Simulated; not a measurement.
## Single-point calculation of CoO (part 2 of 2)

Continued. System: CoO (4 atoms in the cell). Method: DFT PBE+U, scalar-relativistic, plane waves, PAW, Ueff = 1 eV on Co atom 1 d; Ueff = 1 eV on Co atom 3 d, spin-polarised; cutoff 420 eV, 8×8×8 k-mesh, Gaussian smearing of 0.05 eV, collinear spins. The structure derives from an entry of the Crystallography Open Database. It belongs to a series of runs on one base structure; here: ferromagnetic start, free, natural orbitals of the symmetric run filled by rank.

Geometry of the input (Å; fractional positions):
```
0.0000  2.1315  2.1315
2.1315  0.0000  2.1315
4.2630  4.2630  0.0000
Co 0.0000  0.0000  0.0000
O  0.5000  0.5000  0.2500
Co 0.0000  -0.0000  0.5000
O  0.5000  0.5000  0.7500
```

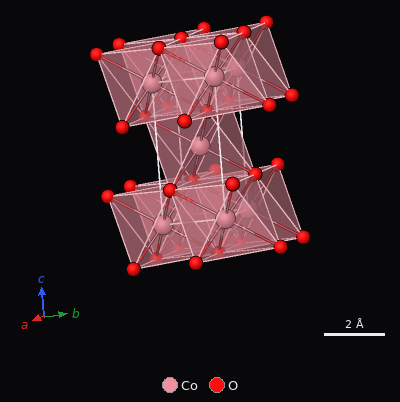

Figure 1. The structure as given in the input (polyhedral view of the reduced cell, seen slightly off an axis; polyhedra are completed across the faces of the cell).

Log, continued
```
SCF iter   1: F=—  HF=-11387.182732 eV  |F-HF|=—  |Δ(HF+E_count)|=         —  Δρ=3.58e-1 (↑1.02e-1 ↓3.58e-1)  dr2=5.54e1  dr2_m=8.90e0  M=2.719 μB ∫|m|=2.719 μB  β_m=0.30  ethr=3.10e-3  ⟨swp⟩=5.5  Hψ=60417  notcnv=0  defer=9
preconditioner: auto → Kerker (q_TF=auto, 2.808 Å⁻¹)  [metal: Δε(μ)=0.003 eV  Ē_g=12.734 eV  σ=0.050 eV  W_gap=0.03  n_scr=16 (ndim 8)  ℏωp=32.7 eV  f_vac=0.000  D(μ)=4.15/eV (n_scr^D=60)]
spin=Collinear: Kerker preconditioning applied to the charge; magnetization (m = ρ↑ − ρ↓) channel mixes plain (no charge-response kernel on spin).
SCF iter   2: F=—  HF=-11383.245915 eV  |F-HF|=—  |Δ(HF+E_count)|=    3.94e0  Δρ=1.33e-1 (↑6.17e-2 ↓1.33e-1)  dr2=3.78e0  dr2_m=1.73e0  M=5.946 μB ∫|m|=5.946 μB  β_m=1.00  ethr=3.10e-3  ⟨swp⟩=3.0  Hψ=38584  notcnv=0  defer=1839
SCF iter   3: F=—  HF=-11382.726683 eV  |F-HF|=—  |Δ(HF+E_count)|=   5.19e-1  Δρ=4.77e-2 (↑4.77e-2 ↓4.25e-2)  dr2=1.07e0  dr2_m=1.77e-2  M=5.920 μB ∫|m|=5.929 μB  β_m=0.30  ethr=3.10e-3  ⟨swp⟩=2.9  Hψ=31803  notcnv=0  defer=1780
SCF iter   4: F=—  HF=-11383.378426 eV  |F-HF|=—  |Δ(HF+E_count)|=   6.52e-1  Δρ=6.07e-2 (↑2.26e-2 ↓6.07e-2)  dr2=1.42e0  dr2_m=2.31e-1  M=5.459 μB ∫|m|=5.468 μB  β_m=0.30  ethr=2.32e-3  ⟨swp⟩=2.4  Hψ=34066  notcnv=0  defer=1762
Mixer restart at iter 4: flushing history
spin-set hold released at iteration 4 (site moments contracting): the magnetisation degrees of freedom join the quasi-Newton model from the next iteration; the mixer history was flushed
SCF iter   5: F=—  HF=-11383.260570 eV  |F-HF|=—  |Δ(HF+E_count)|=   1.18e-1  Δρ=1.59e-2 (↑5.33e-3 ↓1.59e-2)  dr2=2.70e-2  dr2_m=2.59e-2  M=5.831 μB ∫|m|=5.843 μB  β_m=0.32  ethr=2.32e-3  ⟨swp⟩=2.2  Hψ=25522  notcnv=0  defer=1776
SCF iter   6: F=—  HF=-11383.374673 eV  |F-HF|=—  |Δ(HF+E_count)|=   1.14e-1  Δρ=1.25e-2 (↑5.24e-3 ↓1.25e-2)  dr2=2.18e-2  dr2_m=2.00e-2  M=5.890 μB ∫|m|=5.903 μB  β_m=0.37  ethr=5.86e-5  ⟨swp⟩=2.4  Hψ=25121  notcnv=0  defer=1764
SCF iter   7: F=—  HF=-11383.469577 eV  |F-HF|=—  |Δ(HF+E_count)|=   9.49e-2  Δρ=6.90e-3 (↑2.76e-3 ↓6.90e-3)  dr2=6.52e-3  dr2_m=5.88e-3  M=5.936 μB ∫|m|=5.951 μB  β_m=0.60  ethr=4.74e-5  ⟨swp⟩=2.1  Hψ=25962  notcnv=0  defer=1764
SCF iter   8: F=—  HF=-11383.495533 eV  |F-HF|=—  |Δ(HF+E_count)|=   2.60e-2  Δρ=1.12e-3 (↑9.86e-4 ↓1.12e-3)  dr2=4.11e-4  dr2_m=1.33e-4  M=5.978 μB ∫|m|=5.996 μB  β_m=0.77  ethr=1.42e-5  ⟨swp⟩=2.0  Hψ=29910  notcnv=0  defer=1764
SCF iter   9: F=—  HF=-11383.495958 eV  |F-HF|=—  |Δ(HF+E_count)|=   4.26e-4  Δρ=6.74e-4 (↑2.32e-4 ↓6.74e-4)  dr2=1.72e-4  dr2_m=2.37e-5  M=5.978 μB ∫|m|=5.997 μB  β_m=0.88  ethr=8.93e-7  ⟨swp⟩=2.1  Hψ=26415  notcnv=0  defer=1755
SCF iter  10: F=—  HF=-11383.495969 eV  |F-HF|=—  |Δ(HF+E_count)|=   1.12e-5  Δρ=1.97e-4 (↑6.83e-5 ↓1.97e-4)  dr2=1.57e-5  dr2_m=3.80e-6  M=5.980 μB ∫|m|=5.999 μB  β_m=0.89  ethr=3.75e-7  ⟨swp⟩=1.9  Hψ=19172  notcnv=0  defer=1755
SCF iter  11: F=—  HF=-11383.495947 eV  |F-HF|=—  |Δ(HF+E_count)|=   2.23e-5  Δρ=5.06e-5 (↑5.06e-5 ↓3.38e-5)  dr2=8.02e-7  dr2_m=2.41e-7  M=5.980 μB ∫|m|=5.999 μB  β_m=0.89  ethr=3.42e-8  ⟨swp⟩=2.5  Hψ=23340  notcnv=0  defer=1755
Mixer restart at iter 11: flushing history
SCF iter  12: F=—  HF=-11383.496017 eV  |F-HF|=—  |Δ(HF+E_count)|=         —  Δρ=6.18e-5 (↑6.18e-5 ↓4.98e-5)  dr2=1.04e-6  dr2_m=6.22e-7  M=5.980 μB ∫|m|=5.999 μB  β_m=0.89  ethr=1.74e-9  ⟨swp⟩=2.2  Hψ=20517  notcnv=0  defer=1755
SCF iter  13: F=—  HF=-11383.615306 eV  |F-HF|=—  |Δ(HF+E_count)|=   1.19e-1  Δρ=9.94e-3 (↑7.28e-4 ↓9.94e-3)  dr2=1.00e-2  dr2_m=8.99e-3  M=5.961 μB ∫|m|=5.981 μB  β_m=0.51  ethr=1.74e-9  ⟨swp⟩=3.2  Hψ=29896  notcnv=0  defer=1755
SCF iter  14: F=—  HF=-11383.621680 eV  |F-HF|=—  |Δ(HF+E_count)|=   6.37e-3  Δρ=6.52e-3 (↑8.13e-4 ↓6.52e-3)  dr2=4.30e-3  dr2_m=3.70e-3  M=5.971 μB ∫|m|=5.991 μB  β_m=0.75  ethr=1.74e-9  ⟨swp⟩=3.7  Hψ=48035  notcnv=0  defer=1755
SCF iter  15: F=—  HF=-11383.626482 eV  |F-HF|=—  |Δ(HF+E_count)|=   4.80e-3  Δρ=3.60e-3 (↑1.76e-3 ↓3.60e-3)  dr2=6.25e-3  dr2_m=4.35e-4  M=5.974 μB ∫|m|=5.994 μB  β_m=0.74  ethr=1.74e-9  ⟨swp⟩=4.7  Hψ=52956  notcnv=0  defer=1755
SCF iter  16: F=—  HF=-11383.625815 eV  |F-HF|=—  |Δ(HF+E_count)|=   6.67e-4  Δρ=7.47e-4 (↑3.49e-4 ↓7.47e-4)  dr2=2.46e-4  dr2_m=2.55e-5  M=5.983 μB ∫|m|=6.004 μB  β_m=0.85  ethr=1.74e-9  ⟨swp⟩=4.3  Hψ=49111  notcnv=0  defer=1755
SCF iter  17: F=—  HF=-11383.625816 eV  |F-HF|=—  |Δ(HF+E_count)|=   1.38e-6  Δρ=2.86e-4 (↑2.10e-4 ↓2.86e-4)  dr2=3.21e-5  dr2_m=8.23e-6  M=5.984 μB ∫|m|=6.005 μB  β_m=0.92  ethr=1.74e-9  ⟨swp⟩=3.2  Hψ=40560  notcnv=0  defer=1755
SCF iter  18: F=—  HF=-11383.625830 eV  |F-HF|=—  |Δ(HF+E_count)|=   1.37e-5  Δρ=1.99e-4 (↑5.13e-5 ↓1.99e-4)  dr2=6.21e-6  dr2_m=2.94e-6  M=5.984 μB ∫|m|=6.005 μB  β_m=0.96  ethr=1.74e-9  ⟨swp⟩=3.2  Hψ=32992  notcnv=0  defer=1755
SCF iter  19: F=—  HF=-11383.625851 eV  |F-HF|=—  |Δ(HF+E_count)|=   2.13e-5  Δρ=1.63e-4 (↑2.69e-5 ↓1.63e-4)  dr2=3.35e-6  dr2_m=2.09e-6  M=5.984 μB ∫|m|=6.005 μB  β_m=0.98  ethr=1.74e-9  ⟨swp⟩=2.4  Hψ=27211  notcnv=0  defer=1755
SCF iter  20: F=—  HF=-11383.625876 eV  |F-HF|=—  |Δ(HF+E_count)|=   2.48e-5  Δρ=9.57e-5 (↑4.84e-5 ↓9.57e-5)  dr2=4.06e-6  dr2_m=4.58e-7  M=5.984 μB ∫|m|=6.005 μB  β_m=0.99  ethr=1.74e-9  ⟨swp⟩=3.4  Hψ=34479  notcnv=0  defer=1755
SCF iter  21: F=—  HF=-11383.625882 eV  |F-HF|=—  |Δ(HF+E_count)|=   5.49e-6  Δρ=4.56e-5 (↑1.11e-5 ↓4.56e-5)  dr2=2.86e-7  dr2_m=1.62e-7  M=5.984 μB ∫|m|=6.005 μB  β_m=0.98  ethr=1.74e-9  ⟨swp⟩=2.2  Hψ=27014  notcnv=0  defer=1755
SCF iter  22: F=-11383.625882 eV  HF=-11383.625882 eV  |F-HF|=2.24e-8  |Δ(HF+E_count)|=   7.79e-7  Δρ=1.24e-5 (↑7.44e-6 ↓1.24e-5)  dr2=8.00e-8  dr2_m=5.50e-9  M=5.984 μB ∫|m|=6.005 μB  ethr=2.17e-10  ⟨swp⟩=11.6  Hψ=118914  notcnv=0
SCF 1 converged in 22 iterations: F = -11383.625882 eV  dr2 = 8.00e-8
  greatest PAW one-centre occupation: 1.004 electrons in one spin orbital (limit 2), on the Co atom at site 2 (counted from 0), in its partial waves of l = 1
SCF converged after 22 iterations
Magnetization: 5.9842 μB (25.9921 up, 20.0079 down)
Absolute magnetization: 6.0037 μB (∫|ρ↑−ρ↓|, with the PAW one-centre terms)
Spin contamination: 0.0091 ħ² per cell (⟨S²⟩ above its minimum at these occupations)
Per-site moments (μB) at R_I (Å): [(2.549839945836017, 0.87924443475), (0.2919774078160207, 0.87924443475), (2.549839945836017, 0.87924443475), (0.2919774078160206, 0.87924443475)]
Free energy (F): -11383.625882 eV
Harris-Foulkes:  -11383.625882 eV  (|F-HF|=2.24e-8)
Internal energy: -11383.625458 eV  (E = F + TS)
E sigma→0 (E₀):  -11383.625670 eV
Entropy (-TS):   -0.000424 eV (-0.106 meV/atom)
Fermi energy:    13.792685 eV
--- Per-component energies (eV) ---
  E_band       = -617.927198
  E_kinetic    = 1234.838926
  E_local      = -6875.028613  (includes V_loc(G=0)·N_el)
  E_nonlocal   = 1029.942478
  E_hartree    = 2822.660702
  E_xc         = -457.436973
  E_vxc        = -587.815275  (∫ρ·V_xc dr)
  E_hubbard    = 0.438555  (on-site DFT+U / exact-exchange correction)
  E_vhub       = -6.467501  (the Hubbard potential's part of the band-sum identity)
  E_paw        = -3354.919950  (= ΣΔE_a)
  E_vpaw       = -1058.702456  (= ΣTr[D̂ρ^β])
  E_aug_tail   = 0.005043  (compensation charges beyond the density's cutoff)
  E_ewald      = -5784.125627
  E_smearing   = -0.000424  (= −TS)
  E_closure    = 0.000000  (closes the sum)
  Σ components = -11383.625882   (vs F -11383.625882, Δ=0.00e0)
--- Specified on-site occupations, and those of the state reported ---
  electrons in the specified blocks: 13.7000 specified, 14.6892 found
  site 2 (l=d) ↓: largest change of an orbital's occupation 0.2545; electrons 2.0000 specified, 2.3599 found; spectral distance 0.2153
  site 0 (l=d) ↓: largest change of an orbital's occupation 0.2545; electrons 2.0000 specified, 2.3599 found; spectral distance 0.2153
  site 0 (l=d) ↑: largest change of an orbital's occupation 0.0293; electrons 4.8500 specified, 4.9847 found; spectral distance 0.0604
  site 2 (l=d) ↑: largest change of an orbital's occupation 0.0293; electrons 4.8500 specified, 4.9847 found; spectral distance 0.0604
--- Forces (eV/Å), atoms counted from 1 ---
  atom   1  Co     0.00000000     0.00000000     0.00000000
  atom   2  O      0.00000000     0.00000000     0.00000000
  atom   3  Co     0.00000000     0.00000000     0.00000000
  atom   4  O      0.00000000     0.00000000     0.00000000
  max |Σ_I F_I| component: 1.58e-29 eV/Å
--- Stress (GPa, compression-positive) ---
        4.341571      -0.414346       0.413682
       -0.414330       4.341437       0.413533
        0.413138       0.413098       4.339039
  P = ⅓ Tr σ = 4.3407 GPa (43.407 kbar)
--- Band table (eV; the first three rows and the last of 520) ---
  k-point 0 ↑: bands = ["-83.1129", "-83.1097", "-46.9098", "-46.8738", "-46.1314", "-46.1310", "-46.1264", "-46.1260", "-6.2454", "-4.9850", "5.5088", "7.6030", "7.6032", "9.3890", "10.0052", "10.0053", "10.5778", "10.5778", "10.8088", "10.8672", "10.8799", "10.8800", "11.3151", "11.3152", "13.7829", "13.7831", "14.7591", "18.7253", "23.1440", "27.1718", "27.1719", "30.5099"]
  k-point 1 ↑: bands = ["-83.1128", "-83.1099", "-46.9085", "-46.8752", "-46.1312", "-46.1308", "-46.1266", "-46.1262", "-6.2041", "-5.0417", "5.6420", "7.6534", "7.6536", "9.2724", "9.7299", "9.7300", "10.5798", "10.5799", "10.6467", "10.8242", "11.1955", "11.1956", "11.2835", "11.2836", "13.7108", "13.7109", "15.0584", "18.6898", "23.2261", "27.3255", "27.3256", "29.4917"]
  k-point 2 ↑: bands = ["-83.1125", "-83.1102", "-46.9046", "-46.8791", "-46.1307", "-46.1303", "-46.1271", "-46.1267", "-6.0842", "-5.1984", "6.0266", "7.8040", "7.8042", "8.8484", "9.2566", "9.2567", "10.4219", "10.6504", "10.6505", "10.7119", "11.1945", "11.1946", "11.7216", "11.7218", "13.5026", "13.5028", "15.7699", "18.5173", "23.5407", "27.7741", "27.7741", "27.9742"]
  k-point 259 ↓: bands = ["-79.9092", "-79.9092", "-43.4413", "-43.4413", "-43.1910", "-43.1910", "-43.1662", "-43.1662", "-4.4552", "-4.4552", "7.2377", "7.2377", "8.9714", "8.9714", "9.5623", "9.5623", "12.5603", "12.5603", "13.3752", "13.3752", "14.6461", "14.6461", "15.7684", "15.7684", "15.8405", "15.8405", "21.4615", "21.4615", "23.7346", "23.7346", "25.3973", "25.3973"]
Occupation matrices written to [file]
--- Löwdin populations: 4 sites ---
  site symbol       q [e]    m [muB]
     0     Co     15.8565     2.6244
     1      O      7.0198     0.3667
     2     Co     15.8565     2.6244
     3      O      7.0198     0.3667
  spilling = 0.005381 (of n_electrons = 46.000000)
--- Occupation matrices: 2 shells (run DFT+U table (all-electron-ortho-atomic); ε = 1.06e-2) ---
  Co0 d_3D: site group Oh (m-3m); on the run's cell D3d (-3m)
  Co0 d_3D up     Tr n = 4.9847  λ = 0.995 0.995 0.998 0.998 0.999  [5× z2 0.20 (T2g 0.60) T2g(0.60)/Eg(0.80)]
  Co0 d_3D dn     Tr n = 2.3599  λ = 0.102 0.161 0.161 0.968 0.968  [yz 0.33 (T2g 1.00) T2g(1.00)/A1g(1.00) | 2× x2-y2 0.48 (Eg 0.96) Eg(0.96)/Eg(1.00) | 2× xy 0.32 (T2g 0.96) T2g(0.96)/Eg(1.00)]
  specified occupation → Co0 d_3D up: matrix, ‖Δ‖_F = 0.0604, Tr Δ = -0.1347, displaced = 0.0673, d_λ = 0.0604; orbital distance = 0.0000
  specified occupation → Co0 d_3D dn: matrix, ‖Δ‖_F = 0.4033, Tr Δ = -0.3599, displaced = 0.4113, d_λ = 0.2153; orbital distance = 0.3892
  Co2 d_3D: site group Oh (m-3m); on the run's cell D3d (-3m)
  Co2 d_3D up     Tr n = 4.9847  λ = 0.995 0.995 0.998 0.998 0.999  [5× z2 0.20 (T2g 0.60) T2g(0.60)/Eg(0.80)]
  Co2 d_3D dn     Tr n = 2.3599  λ = 0.102 0.161 0.161 0.968 0.968  [yz 0.33 (T2g 1.00) T2g(1.00)/A1g(1.00) | 2× x2-y2 0.48 (Eg 0.96) Eg(0.96)/Eg(1.00) | 2× xy 0.32 (T2g 0.96) T2g(0.96)/Eg(1.00)]
  specified occupation → Co2 d_3D up: matrix, ‖Δ‖_F = 0.0604, Tr Δ = -0.1347, displaced = 0.0673, d_λ = 0.0604; orbital distance = 0.0000
  specified occupation → Co2 d_3D dn: matrix, ‖Δ‖_F = 0.4033, Tr Δ = -0.3599, displaced = 0.4113, d_λ = 0.2153; orbital distance = 0.3892
  Tr n, λ and their labels are of the run-group-symmetrised matrices; stabiliser: 24 of 48 elements of G0×{1,Θ} (closed), max defect 5.6e-4 at τ = 2.3e-3
```

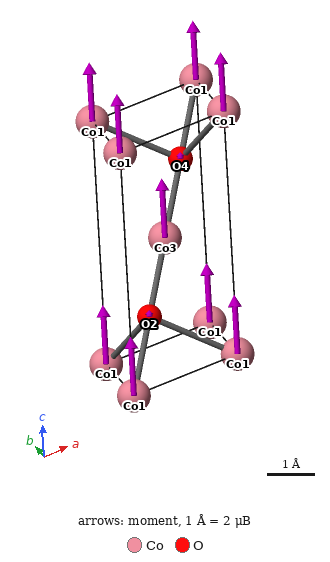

Figure 2. Magnetic moments of the sites as pink arrows (ball-and-stick view of the reduced cell, seen slightly off an axis; atoms are numbered from 1 in the order of the input); small moments hardly show. The run is collinear, so the axis drawn is arbitrary. Site moments: Co1, Co3 (2.55 μB); O2, O4 (0.29 μB). They are counted near the atoms and needn't add up to the moment of the cell.

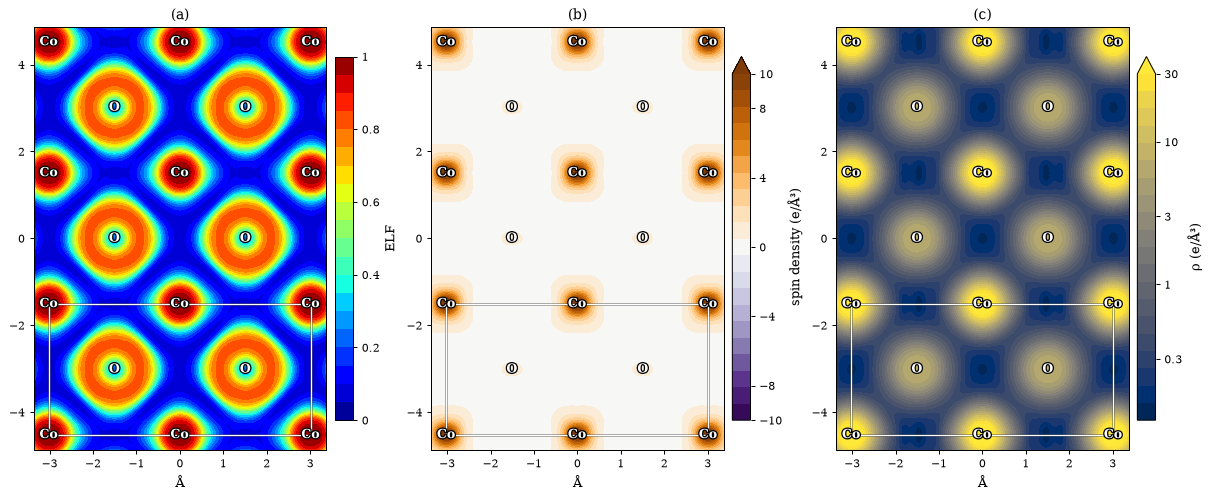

Figure 3. (a) ELF; (b) spin density; (c) valence pseudo-density on the (110) plane of the calculation cell. Atoms in the plane: Co and O. Co–O (2.13 Å): ρ is about 0.42 e/Å³ halfway; the ELF is about 0.15 at the midpoint (no shared pair; the contact is polar). Away from the nuclei the density in this plane falls to 0.11 e/Å³ at its lowest. The strong features right at Co lie inside the PAW spheres (semicore, d or f shells) and say nothing about bonding. The cell of the calculation (4 atoms) carries 6.0 μB net. The plotted fields are those of the smooth pseudo-waves, so they aren't physical inside the PAW spheres.

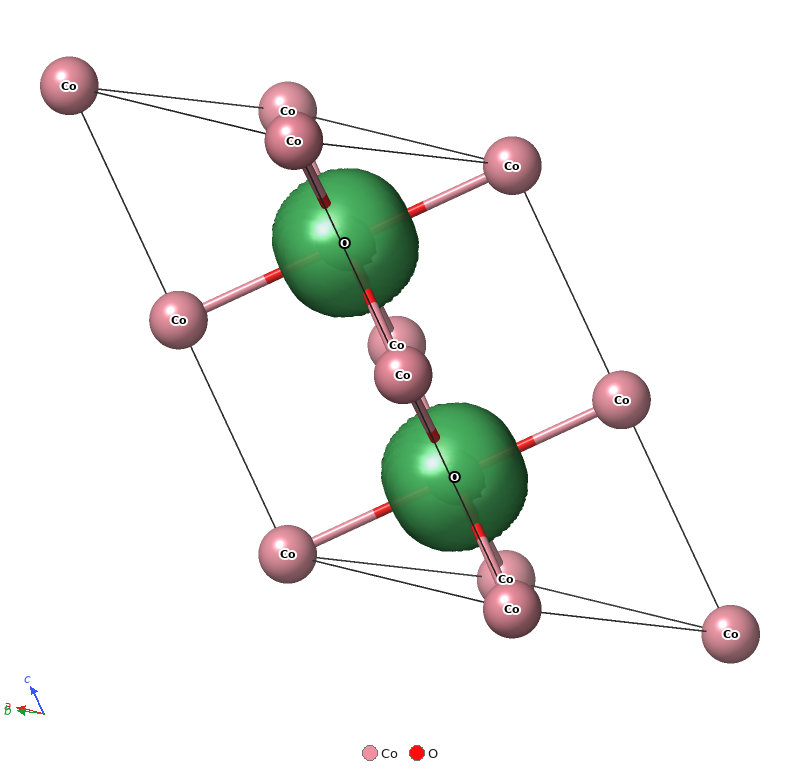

Figure 4. Isosurface of the ELF at 0.65 (green), seen at an oblique angle. Only the valence region is drawn (cores and ρ < 0.01 e/Å³ removed). Sticks mark near contacts. The outline is the calculation cell. Values along some short contacts: Co–O (2.13 Å): the ELF is about 0.15 at the midpoint (no shared pair; the contact is polar).

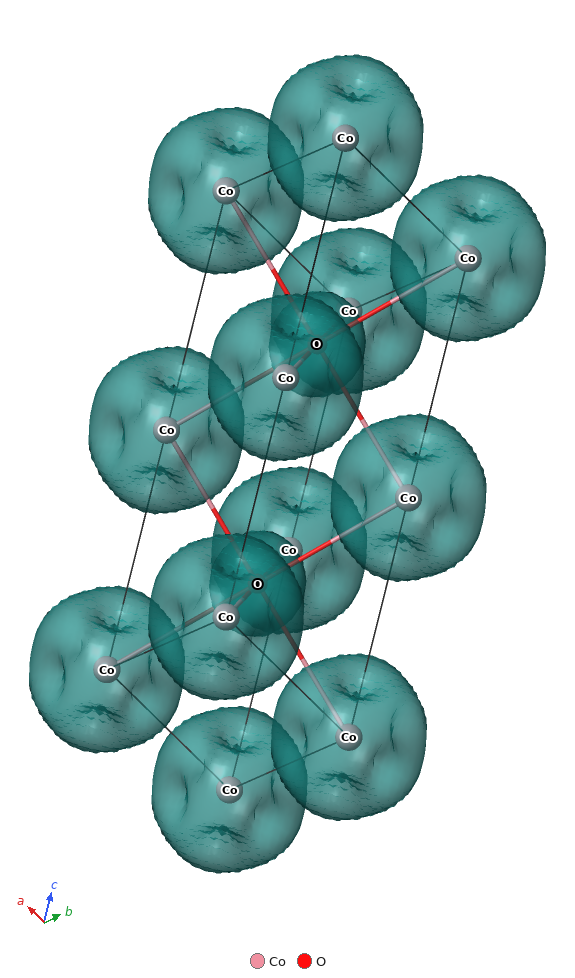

Figure 5. Isosurface of the magnetisation density (up minus down) at +0.1 e/Å³ (teal), seen at an oblique angle. Sticks mark near contacts. The outline is the calculation cell. The cell of the calculation (4 atoms) carries 6.0 μB net.

Run time: the run behind this (4 atoms in its input) took 51 s on 2 threads of Intel Xeon Platinum 8259CL (Skylake/Cascade Lake), with a peak memory of 0.91 GiB. The command was `dft run input.yaml --threads 2 --pin off --max-ram 3072MiB --backend cpu --events-out ev --progress --plain --runs-dir out`. The host was shared, and the program was a development build.
